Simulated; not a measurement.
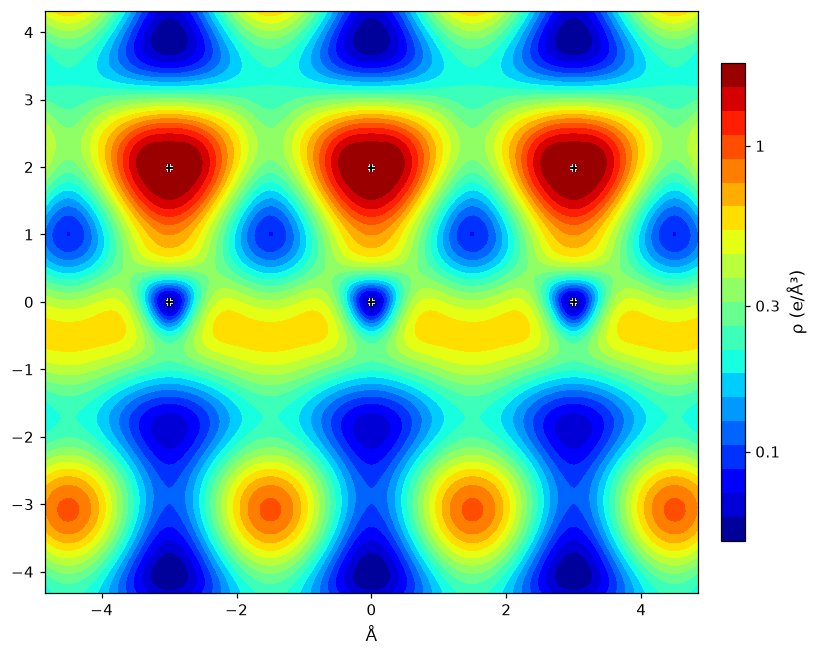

The valence pseudo-density on a plane through atoms (crosses mark nuclei in the plane).

The calculation used DFT PBE, scalar-relativistic, plane waves, PAW.

Candidates:
A. Si$_{12}$F (cell with a defect), a = 6.37 Å, b = 6.67 Å, c = 6.67 Å, α = 120.00°, β = 90.00°, γ = 90.00°. The program warned that a starting moment wasn't kept; spin-polarised, but the moments vanished.
B. SiC, a = 3.00 Å, b = 3.00 Å, c = 7.93 Å, α = 90.00°, β = 90.00°, γ = 120.00°. Space group R3m; not relaxed (largest force 0.5 eV/Å); computed pressure about 7 GPa in this cell.
C. Si, a = 6.37 Å, b = 6.67 Å, c = 6.67 Å, α = 120.00°, β = 90.00°, γ = 90.00°. Space group P6₃/mmc; a structure from a database of computed crystals, not necessarily the ambient phase.

### Which system is this?

Candidate B: SiC on the (100) plane of the conventional cell, which holds Si and C. Si–C (1.98 Å): ρ is about 0.76 e/Å³ halfway.

Wall-clock times: PBE single point (2 runs, 2 to 12 atoms), 1.5 to 5.2 s each on 1 to 4 threads of Arm Neoverse V1; PBE relaxation (13 atoms), 13 s on 4 threads of Arm Neoverse V2. This isn't a like-for-like benchmark. The hosts were shared with other jobs. The program was a development build.
